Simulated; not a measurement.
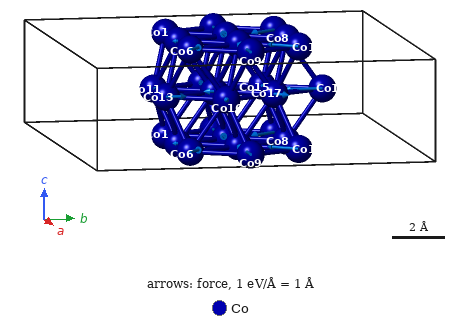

Starting geometry of a wire of composition Co with the computed forces as blue arrows. Style: ball-and-stick. Shown: the cell of the calculation, with the vacuum cut short (origin shifted), slightly off an axis.

Case: wire along [0 0 1], 18 atoms a period.

Method: DFT PBE, scalar-relativistic, plane waves, PAW.

The input:
```yaml
crystal:
  lattice:
    - [16.5, 0.0, 0.0]
    - [0.0, 15.8, 0.0]
    - [0.0, 0.0, 4.0336830969]
  atoms:
    - { symbol: Co, position: [0.3489530634, 0.340626467, 0.25], spin: 1.84 }
    - { symbol: Co, position: [0.2734295951, 0.4772323524, 0.25], spin: 1.84 }
    - { symbol: Co, position: [0.5, 0.340626467, 0.25], spin: 1.84 }
    - { symbol: Co, position: [0.4244765317, 0.4772323524, 0.25], spin: 1.84 }
    - { symbol: Co, position: [0.3489530634, 0.6138382379, 0.25], spin: 1.84 }
    - { symbol: Co, position: [0.6510469366, 0.340626467, 0.25], spin: 1.84 }
    - { symbol: Co, position: [0.5755234683, 0.4772323524, 0.25], spin: 1.84 }
    - { symbol: Co, position: [0.5, 0.6138382379, 0.25], spin: 1.84 }
    - { symbol: Co, position: [0.7265704049, 0.4772323524, 0.25], spin: 1.84 }
    - { symbol: Co, position: [0.6510469366, 0.6138382379, 0.25], spin: 1.84 }
    - { symbol: Co, position: [0.4244765317, 0.2950911718, 0.75], spin: 1.84 }
    - { symbol: Co, position: [0.3489530634, 0.4316970573, 0.75], spin: 1.84 }
    - { symbol: Co, position: [0.5755234683, 0.2950911718, 0.75], spin: 1.84 }
    - { symbol: Co, position: [0.5, 0.4316970573, 0.75], spin: 1.84 }
    - { symbol: Co, position: [0.4244765317, 0.5683029427, 0.75], spin: 1.84 }
    - { symbol: Co, position: [0.6510469366, 0.4316970573, 0.75], spin: 1.84 }
    - { symbol: Co, position: [0.5755234683, 0.5683029427, 0.75], spin: 1.84 }
    - { symbol: Co, position: [0.5, 0.7049088282, 0.75], spin: 1.84 }
basis:
  ecutwfc: 420
kpoints:
  mp_grid: { grid: [1, 1, 13] }
hamiltonian:
  xc: pbe
scf:
  occupations: { method: gaussian, width: 0.05 }
  lower_state_search: "off"
output:
  forces: true
  stress: true
  eigenvalues: true
  populations: true
  write_density: true
  write_potential: true
  elf: true
  volumetric_format: npy
magnetization:
  spin_polarized: true
relax:
  adjacent_minimum: "off"
  f_tol: 0.02
  max_steps: 45
  cell: { fix: [a, b, alpha, beta, gamma], stress_tol: 0.03 }
```

Command:
```bash
dft run input.yaml --threads 4 --pin off --max-ram 11264MiB --backend cpu --events-out ev --progress --plain --runs-dir out
```

Question: Is this structure relaxed? If not, where do the atoms go?

Answer: It isn't relaxed: the largest force vector, on Co18, is 1.55 eV/Å. The final displacements follow the starting forces only in part (cosine between the two patterns 0.84). Over 5 accepted moves (6 points after the start) the energy falls by 1.179 eV per cell of the calculation. Largest force component: 1.5 eV/Å at the start, 0.012 eV/Å at the end. At 1 point the geometry stayed and the basis and grid were re-selected for the new cell (energy shift of 6.1 meV per cell of the calculation at most each time). The largest move relative to the structure's centre is that of Co18, 0.23 Å. Along the periodic axis the drawn cell goes c 4.034 → 3.910 Å (−3.1 %). Some distances before and after: Co8–Co18 2.478 → 2.294 Å, Co2–Co5 2.492 → 2.315 Å, Co15–Co17 2.492 → 2.659 Å, Co10–Co17 2.478 → 2.315 Å. Among the angles between lasting bonds that change: Co15–Co18–Co17 60.0° → 69.1°, Co8–Co18–Co8 109.0° → 116.9°, Co17–Co10–Co17 109.0° → 115.2°. Cost: 21 min on 4 threads of Arm Neoverse V2, with other jobs on the host, peak memory 4.9 GiB.
